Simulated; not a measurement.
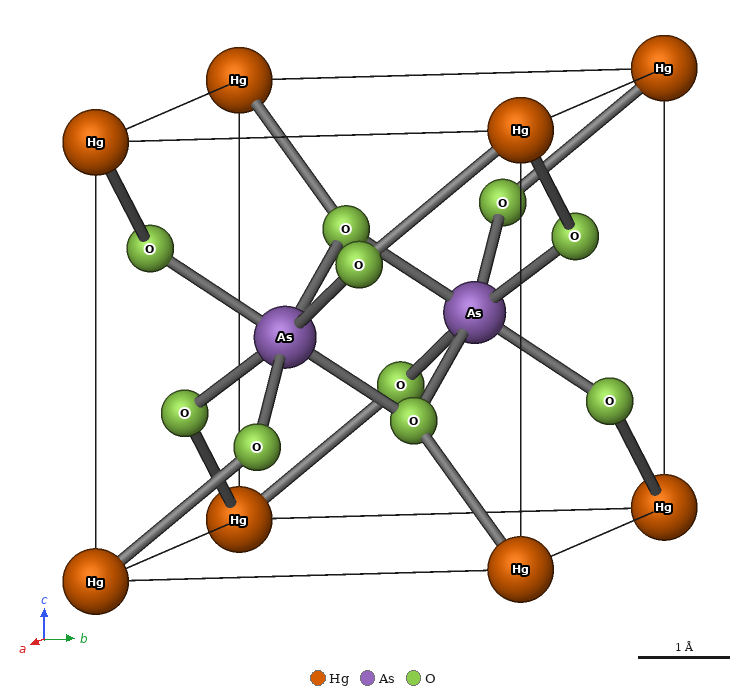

Crystal structure, ball-and-stick style, seen slightly off an axis. The conventional unit cell is drawn as a box. Cell: a = 4.80 Å, b = 4.80 Å, c = 4.94 Å, α = 90.00°, β = 90.00°, γ = 120.00°.

The model is a measured structure from the Crystallography Open Database, scaled to 97.0 % of the listed volume; its atoms and cell weren't optimised. It was run through an electronic-structure code as a DFT input.

### Give a description of the structure.

The solid is HgAs₂O₆. Space group P-31m (No. 162), lattice primitive hexagonal. Cell content 1 Hg, 2 As, 6 O; Z = 1. Hg is linked to six O in a distorted octahedral arrangement at about 2.3 Å. Each As atom has six O in a distorted octahedral arrangement at about 1.8 Å around it. Around each O lie two As and one Hg (about 1.8 Å to As, 2.3 Å to Hg). The bonds build a three-dimensional framework.

Results below were computed with DFT, PAW plane waves, r2SCAN; the settings were an energy cutoff of 500 eV, k-grid 6×6×5, Methfessel-Paxton smearing of 0.019 eV, no spin polarisation.

### Classify it as metallic or gapped, with the value.

A semiconductor at this level, with a gap of 1.86 eV on the k-mesh.

### What net charge does each kind of atom have (Bader)?

Hg +1.29 e; As +2.95 e; O -1.20 e.

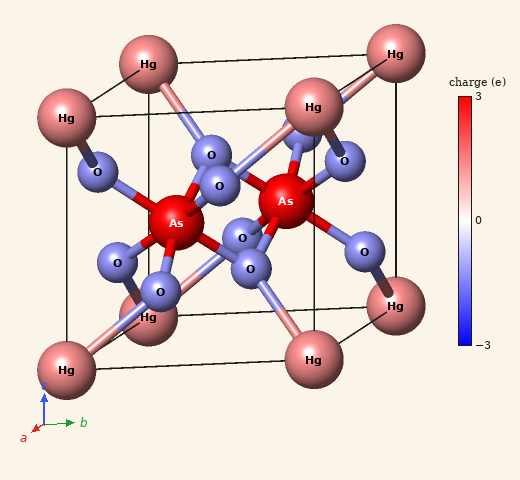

The atoms coloured by those charges. The run's cell of 9 atoms is drawn.

### Do the forces and the stress vanish for this geometry?

No. The largest force is 0.52 eV/Å, on O. The pressure is 10.0 GPa, so the cell would expand.

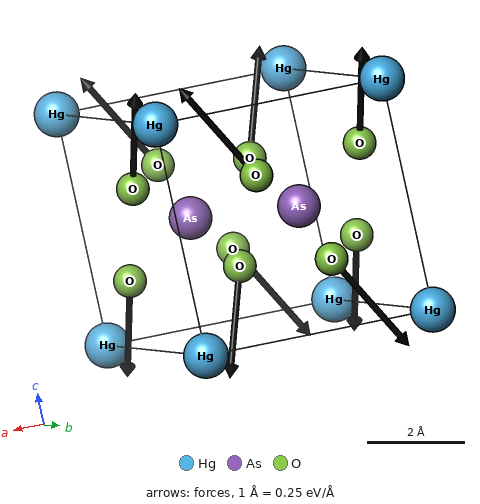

The forces as arrows. The run's cell of 9 atoms is drawn.

Run time: the run behind this (9 atoms in its input) needed 89 s of wall time on one thread (processor not recorded). The program was a development build.
